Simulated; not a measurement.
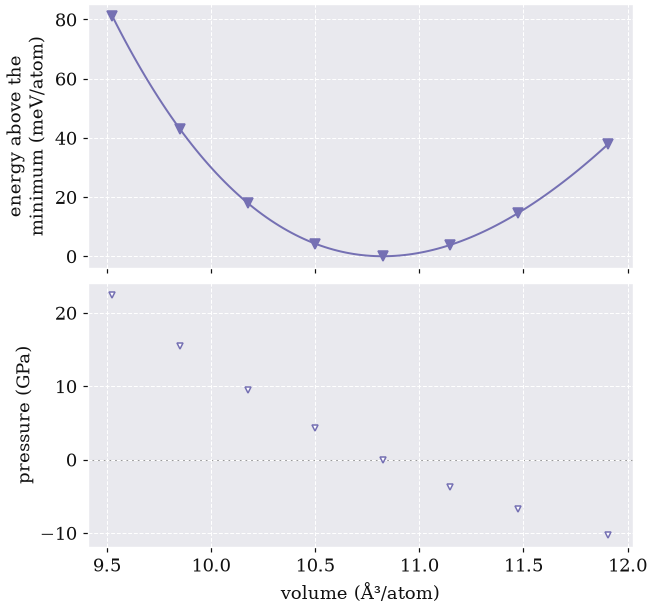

How it was computed, with an electronic-structure code: third-order Birch-Murnaghan fit to density functional energies at scaled volumes of the given relaxed cell, shape and atoms relaxed at each volume (as far as symmetry leaves them free); energies count from the fitted minimum; plane waves with PAW datasets, Γ-centred k mesh. Level: r2SCAN, no spin polarisation.

```tsv
setting	value
wave cutoff	500 eV
k mesh	10×10×10
occupations	Gaussian
smearing width	0.1 eV
```

Cell as given: a = 4.512 Å, b = 4.512 Å, c = 4.512 Å, α = 60.00°, β = 60.00°, γ = 60.00°; 6 atoms.

**Figure.** Energy above the minimum and pressure against volume for Be₂Ag, space group Fd-3m (No. 227).

A third-order Birch–Murnaghan fit gives V0 = 10.82 Å³/atom, B0 = 133 GPa and B′ = 4.4. The energy above the minimum is 81.1 meV/atom at volume 9.526 Å³/atom and 37.9 meV/atom at 11.907 Å³/atom; the lowest computed point is at volume 10.825 Å³/atom (0.0 meV/atom), and no other minimum shows. The pressure falls from 22.45 GPa at volume 9.526 Å³/atom to −10.27 GPa at 11.907 Å³/atom, and changes sign near 10.82 Å³/atom. The solid is metallic at every point.

Wall time of the runs with 6 atoms in the input, where recorded: r2SCAN single point (7 runs), 11 to 14 s each; r2SCAN cell relaxation, 56 s. They ran on one thread of Arm Neoverse V1. Each time covers all that its run computed. The hosts were shared, and the program was a development build.
